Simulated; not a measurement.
## Run report: Al2InGaN4, geometry relaxation (part 3 of 3)

Al2InGaN4 (Amm2, 16 atoms in the cell); DFT r2SCAN, scalar-relativistic, plane waves, PAW, no spin polarisation; cutoff 500 eV, 6×6×6 k-mesh, Gaussian smearing of 0.02 eV. The structure derives from a Materials Project entry. It belongs to a series of runs on one base structure; here: 2 of 4 Ga sites taken by In, cell and atoms relaxed.

Geometry of the input (Å; fractional positions):
```
-3.2151  -3.2151  -4.5709
3.2151  -3.2151  4.5709
-3.2151  3.2151  4.5709
Al -0.0000  0.0000  0.5000
Al 0.0000  0.5000  0.0000
Al 0.5000  -0.0000  -0.0000
Al 0.5000  0.5000  0.5000
Ga 1.0000  1.0000  0.0000
In 0.0000  0.5000  0.5000
Ga 0.5000  1.0000  0.5000
In 0.5000  0.5000  0.0000
N  0.7500  0.8621  0.6121
N  0.7500  0.3621  0.1121
N  0.2500  0.8621  0.1121
N  0.2500  0.3621  0.6121
N  0.7500  0.8879  0.1379
N  0.7500  0.3879  0.6379
N  0.2500  0.8879  0.6379
N  0.2500  0.3879  0.1379
```

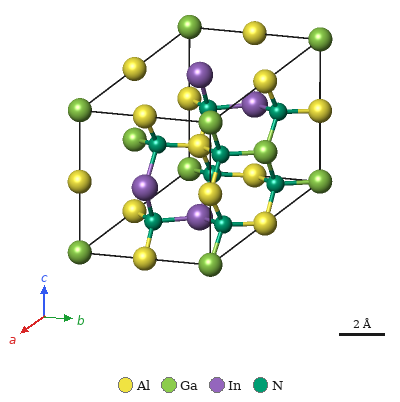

*The geometry at step 4 of the log (ball-and-stick view of the cell of the calculation, seen at an oblique angle).*

**What the program printed, continued**
```
  k-point 1: bands = ["-7.5543", "-6.9545", "-6.8526", "-6.5951", "-6.5256", "-6.5157", "-6.3739", "-6.3440", "-5.2290", "-5.2250", "-5.1515", "-5.1441", "-5.1367", "-5.1280", "-5.1149", "-5.0133", "-4.9423", "-4.9043", "-4.8712", "-4.7350", "-4.7165", "-4.4247", "-4.3164", "-4.1470", "-3.7709", "-3.7351", "-3.6450", "-3.4331", "1.9750", "2.0501", "2.4182", "2.5224", "3.0976", "3.1048", "3.4391", "5.6722", "5.7028", "5.8754", "5.9906", "6.0509", "6.2952", "6.7859", "7.0415", "7.1962", "7.2227", "7.2570", "7.5633", "7.7642", "7.7668", "7.9726", "8.3041", "8.3338", "11.2306", "12.2597", "12.3899", "12.7843", "13.6645", "13.9855", "14.6481", "14.7788", "15.3702", "16.5687", "17.0074", "17.3096", "17.3721", "17.4865", "18.1497", "19.0770"]
  k-point 2: bands = ["-7.3726", "-7.0158", "-6.7835", "-6.5946", "-6.5894", "-6.5334", "-6.3741", "-6.3482", "-5.2212", "-5.2062", "-5.1588", "-5.1483", "-5.1428", "-5.1339", "-5.1203", "-5.0740", "-4.9256", "-4.8674", "-4.8342", "-4.7711", "-4.7588", "-4.5738", "-4.3482", "-4.2098", "-3.7531", "-3.7381", "-3.6869", "-3.5751", "2.3623", "2.4664", "2.8239", "3.0941", "3.2684", "3.5785", "3.6741", "5.2937", "5.3563", "5.4270", "6.0567", "6.1736", "6.2537", "6.3035", "6.4199", "6.6357", "6.6974", "6.8962", "6.9905", "7.3849", "7.8135", "7.9484", "8.1358", "8.1994", "12.1677", "12.9018", "13.2068", "13.3990", "13.6762", "14.5245", "14.9849", "15.2624", "16.0037", "16.2408", "16.5627", "16.9309", "17.1120", "17.8402", "18.4153", "18.8424"]
  k-point 45: bands = ["-7.2602", "-6.8914", "-6.8115", "-6.5794", "-6.5528", "-6.5435", "-6.4034", "-6.3997", "-5.2282", "-5.2256", "-5.1626", "-5.1500", "-5.1475", "-5.1343", "-5.1104", "-4.9928", "-4.9389", "-4.9246", "-4.9121", "-4.8720", "-4.7497", "-4.7012", "-4.2522", "-4.2429", "-4.1984", "-4.0281", "-3.4580", "-3.3478", "3.1889", "3.2881", "3.6547", "3.8260", "3.8558", "3.9702", "4.2857", "4.5831", "5.2108", "5.2172", "5.2204", "5.4003", "5.5008", "5.5727", "5.5890", "5.9349", "6.5783", "6.6618", "7.0619", "7.0814", "7.3877", "7.5250", "7.8552", "8.0630", "13.2905", "13.6192", "14.4690", "14.8534", "15.1065", "15.3088", "15.3134", "15.6253", "16.3385", "16.4524", "16.4834", "16.7933", "17.2669", "17.3147", "17.9501", "18.7034"]
--- Relaxed structure (6 steps of the walk, 6 accepted, 1 SCFs on fresh bases) ---
  F+E_penalty+E_count = -24059.04825043 eV   max|allowed force component| = 1.404e-2 eV/Å   (the final SCF, on the basis selected at the relaxed cell)
  cell:  # Å, volume = 189.7910 Å³
    - [-3.2185337936054417, -3.228501591777319, -4.566217531239203]
    - [3.2185337936054417, -3.228501591777319, 4.566217531239203]
    - [-3.2185337936054417, 3.228501591777319, 4.566217531239203]
  atoms:
    - { symbol: Al, position: [0.0022869969474366147, 0.0020266945652598067, 0.4997396976178232] }
    - { symbol: Al, position: [-0.0022869969474366147, 0.4974527006703866, -0.000260302382176808] }
    - { symbol: Al, position: [0.5022869969474366, 0.0020266945652597235, -0.0002603023821768913] }
    - { symbol: Al, position: [0.4977130030525634, 0.4974527006703866, 0.4997396976178232] }
    - { symbol: Ga, position: [1.0, 1.0014338911309273, 0.0014338911309272606] }
    - { symbol: In, position: [-4.42604728675321e-20, 0.5003943188484962, 0.5003943188484962] }
    - { symbol: Ga, position: [0.49999999999999994, 1.0014338911309273, 0.5014338911309274] }
    - { symbol: In, position: [0.5, 0.5003943188484962, 0.0003943188484961223] }
    - { symbol: N, position: [0.75, 0.8694106683252207, 0.6194106683252207] }
    - { symbol: N, position: [0.75, 0.35413150531953963, 0.10413150531953963] }
    - { symbol: N, position: [0.25000000000000006, 0.869410668325221, 0.11941066832522074] }
    - { symbol: N, position: [0.25000000000000006, 0.3541315053195398, 0.6041315053195399] }
    - { symbol: N, position: [0.7635685009663122, 0.9011436115363972, 0.13757511057008506] }
    - { symbol: N, position: [0.7364314990336878, 0.37400660960377274, 0.637575110570085] }
    - { symbol: N, position: [0.2635685009663123, 0.9011436115363972, 0.6375751105700851] }
    - { symbol: N, position: [0.23643149903368774, 0.37400660960377274, 0.13757511057008504] }
```

**Trajectory as extended XYZ (Å, eV, eV/Å), 7 frames, from step=1 to step=7**
```
16
Lattice="-3.2151 -3.2151 -4.5709 3.2151 -3.2151 4.5709 -3.2151 3.2151 4.5709" Properties=species:S:1:pos:R:3:forces:R:3 step=1 energy=-24058.42286 pressure_GPa=2.25
Al   -1.6075    1.6075    2.2855    0.0000  -0.5358   0.0011
Al    1.6075   -1.6075    2.2855    0.0000   0.5358   0.0011
Al   -1.6075   -1.6075   -2.2855    0.0000  -0.5358   0.0011
Al   -1.6075   -1.6075    2.2855    0.0000   0.5358   0.0011
Ga    0.0000   -6.4302    0.0000    0.0000   0.0000   0.2968
In    0.0000    0.0000    4.5709    0.0000   0.0000  -0.2839
Ga    0.0000   -3.2151    4.5709    0.0000   0.0000   0.2968
In    0.0000   -3.2151    0.0000    0.0000   0.0000  -0.2839
N    -1.6075   -3.2151    3.3103    0.0000   0.0000   1.4300
N    -1.6075   -3.2151   -1.2607    0.0000   0.0000  -1.9908
N     1.6075   -3.2151    3.3103    0.0000   0.0000   1.4300
N    -1.6075    0.0000    3.3103    0.0000   0.0000  -1.9908
N     0.0000   -4.8226    1.2607    0.0000  -2.0854   0.2729
N    -3.2151   -1.6075    1.2607    0.0000   2.0854   0.2729
N     0.0000   -1.6075    5.8316    0.0000  -2.0854   0.2729
N     0.0000   -1.6075    1.2607    0.0000   2.0854   0.2729
16
Lattice="-3.2275 -3.2244 -4.5821 3.2275 -3.2244 4.5821 -3.2275 3.2244 4.5821" Properties=species:S:1:pos:R:3:forces:R:3 step=2 energy=-24058.98025 pressure_GPa=-0.93
Al   -1.6137    1.6161    2.2905    0.0000  -0.5951  -0.0362
Al    1.6137   -1.6161    2.2905    0.0000   0.5951  -0.0362
Al   -1.6137   -1.6082   -2.2915    0.0000  -0.5951  -0.0362
Al   -1.6137   -1.6161    2.2905    0.0000   0.5951  -0.0362
Ga    0.0000   -6.4487   -0.0034    0.0000   0.0000   0.4016
In    0.0000    0.0000    4.5850    0.0000   0.0000  -0.0580
Ga    0.0000   -3.2244    4.5787    0.0000   0.0000   0.4016
In    0.0000   -3.2244    0.0030    0.0000   0.0000  -0.0580
N    -1.6137   -3.2244    3.3576    0.0000   0.0000   0.5544
N    -1.6137   -3.2244   -1.3200    0.0000   0.0000  -0.3741
N     1.6137   -3.2244    3.3576    0.0000   0.0000   0.5544
N    -1.6137    0.0000    3.2620    0.0000   0.0000  -0.3741
N     0.0000   -4.9117    1.2729    0.0000  -0.3080  -0.2257
N    -3.2275   -1.5371    1.2729    0.0000   0.3080  -0.2257
N     0.0000   -1.6873    5.8550    0.0000  -0.3080  -0.2257
N     0.0000   -1.5371    1.2729    0.0000   0.3080  -0.2257
16
Lattice="-3.2190 -3.2305 -4.5611 3.2190 -3.2305 4.5611 -3.2190 3.2305 4.5611" Properties=species:S:1:pos:R:3:forces:R:3 step=3 energy=-24059.04503 pressure_GPa=0.03
Al   -1.6095    1.6058    2.2786    0.0000  -0.1188   0.0055
Al    1.6095   -1.6058    2.2786    0.0000   0.1188   0.0055
Al   -1.6095   -1.6247   -2.2825    0.0000  -0.1188   0.0055
Al   -1.6095   -1.6058    2.2786    0.0000   0.1188   0.0055
Ga    0.0000   -6.4610    0.0171    0.0000   0.0000  -0.0554
In    0.0000    0.0000    4.5603    0.0000   0.0000   0.0890
Ga    0.0000   -3.2305    4.5781    0.0000   0.0000  -0.0554
In    0.0000   -3.2305   -0.0007    0.0000   0.0000   0.0890
N    -1.6095   -3.2305    3.3655    0.0000   0.0000   0.1010
N    -1.6095   -3.2305   -1.3302    0.0000   0.0000  -0.0726
N     1.6095   -3.2305    3.3655    0.0000   0.0000   0.1010
N    -1.6095    0.0000    3.2309    0.0000   0.0000  -0.0726
N     0.0000   -4.9357    1.2567    0.0000   0.0805  -0.0363
N    -3.2190   -1.5252    1.2567    0.0000  -0.0805  -0.0363
N     0.0000   -1.7052    5.8177    0.0000   0.0805  -0.0363
N     0.0000   -1.5252    1.2567    0.0000  -0.0805  -0.0363
16
Lattice="-3.2203 -3.2279 -4.5644 3.2203 -3.2279 4.5644 -3.2203 3.2279 4.5644" Properties=species:S:1:pos:R:3:forces:R:3 step=4 energy=-24059.04752 pressure_GPa=-0.00
Al   -1.6101    1.6014    2.2799    0.0000  -0.0268  -0.0012
Al    1.6101   -1.6014    2.2799    0.0000   0.0268  -0.0012
Al   -1.6101   -1.6266   -2.2845    0.0000  -0.0268  -0.0012
Al   -1.6101   -1.6014    2.2799    0.0000   0.0268  -0.0012
Ga    0.0000   -6.4558    0.0161    0.0000   0.0000  -0.0438
In    0.0000    0.0000    4.5639    0.0000   0.0000   0.0488
Ga    0.0000   -3.2279    4.5805    0.0000   0.0000  -0.0438
In    0.0000   -3.2279   -0.0004    0.0000   0.0000   0.0488
N    -1.6101   -3.2279    3.3721    0.0000   0.0000   0.0347
N    -1.6101   -3.2279   -1.3318    0.0000   0.0000  -0.0313
N     1.6101   -3.2279    3.3721    0.0000   0.0000   0.0347
N    -1.6101    0.0000    3.2325    0.0000   0.0000  -0.0313
N     0.0000   -4.9295    1.2565    0.0000   0.0307  -0.0031
N    -3.2203   -1.5263    1.2565    0.0000  -0.0307  -0.0031
N     0.0000   -1.7016    5.8209    0.0000   0.0307  -0.0031
N     0.0000   -1.5263    1.2565    0.0000  -0.0307  -0.0031
16
Lattice="-3.2192 -3.2287 -4.5652 3.2192 -3.2287 4.5652 -3.2192 3.2287 4.5652" Properties=species:S:1:pos:R:3:forces:R:3 step=5 energy=-24059.04787 pressure_GPa=-0.02
Al   -1.6096    1.6010    2.2803    0.0000  -0.0044  -0.0019
Al    1.6096   -1.6010    2.2803    0.0000   0.0044  -0.0019
Al   -1.6096   -1.6278   -2.2849    0.0000  -0.0044  -0.0019
Al   -1.6096   -1.6010    2.2803    0.0000   0.0044  -0.0019
Ga    0.0000   -6.4575    0.0144    0.0000   0.0000   0.0088
In    0.0000    0.0000    4.5662    0.0000   0.0000  -0.0040
Ga    0.0000   -3.2287    4.5796    0.0000   0.0000   0.0088
In    0.0000   -3.2287    0.0010    0.0000   0.0000  -0.0040
N    -1.6096   -3.2287    3.3762    0.0000   0.0000  -0.0258
N    -1.6096   -3.2287   -1.3340    0.0000   0.0000   0.0079
N     1.6096   -3.2287    3.3762    0.0000   0.0000  -0.0258
N    -1.6096    0.0000    3.2313    0.0000   0.0000   0.0079
N     0.0000   -4.9290    1.2561    0.0000  -0.0064   0.0085
N    -3.2192   -1.5285    1.2561    0.0000   0.0064   0.0085
N     0.0000   -1.7003    5.8213    0.0000  -0.0064   0.0085
N     0.0000   -1.5285    1.2561    0.0000   0.0064   0.0085
16
Lattice="-3.2185 -3.2285 -4.5662 3.2185 -3.2285 4.5662 -3.2185 3.2285 4.5662" Properties=species:S:1:pos:R:3:forces:R:3 step=6 energy=-24059.04799 pressure_GPa=-0.01
Al   -1.6093    1.5995    2.2807    0.0000  -0.0015   0.0029
Al    1.6093   -1.5995    2.2807    0.0000   0.0015   0.0029
Al   -1.6093   -1.6290   -2.2855    0.0000  -0.0015   0.0029
Al   -1.6093   -1.5995    2.2807    0.0000   0.0015   0.0029
Ga    0.0000   -6.4570    0.0131    0.0000   0.0000  -0.0069
In    0.0000    0.0000    4.5698    0.0000   0.0000  -0.0140
Ga    0.0000   -3.2285    4.5793    0.0000   0.0000  -0.0069
In    0.0000   -3.2285    0.0036    0.0000   0.0000  -0.0140
N    -1.6093   -3.2285    3.3736    0.0000   0.0000   0.0041
N    -1.6093   -3.2285   -1.3321    0.0000   0.0000   0.0053
N     1.6093   -3.2285    3.3736    0.0000   0.0000   0.0041
N    -1.6093    0.0000    3.2341    0.0000   0.0000   0.0053
N     0.0000   -4.9304    1.2564    0.0000  -0.0008   0.0028
N    -3.2185   -1.5266    1.2564    0.0000   0.0008   0.0028
N     0.0000   -1.7019    5.8226    0.0000  -0.0008   0.0028
N     0.0000   -1.5266    1.2564    0.0000   0.0008   0.0028
16
Lattice="-3.2185 -3.2285 -4.5662 3.2185 -3.2285 4.5662 -3.2185 3.2285 4.5662" Properties=species:S:1:pos:R:3:forces:R:3 step=7 energy=-24059.04825 pressure_GPa=-0.01
Al   -1.6093    1.5995    2.2807    0.0000  -0.0015   0.0029
Al    1.6093   -1.5995    2.2807    0.0000   0.0015   0.0029
Al   -1.6093   -1.6290   -2.2855    0.0000  -0.0015   0.0029
Al   -1.6093   -1.5995    2.2807    0.0000   0.0015   0.0029
Ga    0.0000   -6.4570    0.0131    0.0000   0.0000  -0.0068
In    0.0000    0.0000    4.5698    0.0000   0.0000  -0.0141
Ga    0.0000   -3.2285    4.5793    0.0000   0.0000  -0.0068
In    0.0000   -3.2285    0.0036    0.0000   0.0000  -0.0141
N    -1.6093   -3.2285    3.3736    0.0000   0.0000   0.0041
N    -1.6093   -3.2285   -1.3321    0.0000   0.0000   0.0053
N     1.6093   -3.2285    3.3736    0.0000   0.0000   0.0041
N    -1.6093    0.0000    3.2341    0.0000   0.0000   0.0053
N     0.0000   -4.9304    1.2564    0.0000  -0.0009   0.0028
N    -3.2185   -1.5266    1.2564    0.0000   0.0009   0.0028
N     0.0000   -1.7019    5.8226    0.0000  -0.0009   0.0028
N     0.0000   -1.5266    1.2564    0.0000   0.0009   0.0028
```

**Key numbers**

| quantity | value |
| --- | --- |
| outcome | converged |
| space group (tolerance 0.01 Å) | Amm2 (38) |
| electrons treated | 104 |
| free energy | −24059.0483 eV |
| Fermi energy | 9.628 eV |
| gap on the k-point mesh | 2.12 eV |
| pressure | −0.01 GPa |
| final volume | 189.79 Å³ |
| largest force (length of the vector) at the end | 0.014 eV/Å |
| final cell | a = 6.452 Å, b = 6.452 Å, c = 6.452 Å, α = 89.91°, β = 120.16°, γ = 119.95° |
| hardware | 2 threads of Intel Xeon (Granite Rapids), 176 GiB of memory available, shared host |
| wall time | 5 min (CPU time 9.5 min) |
| peak memory | 1.2 GiB |
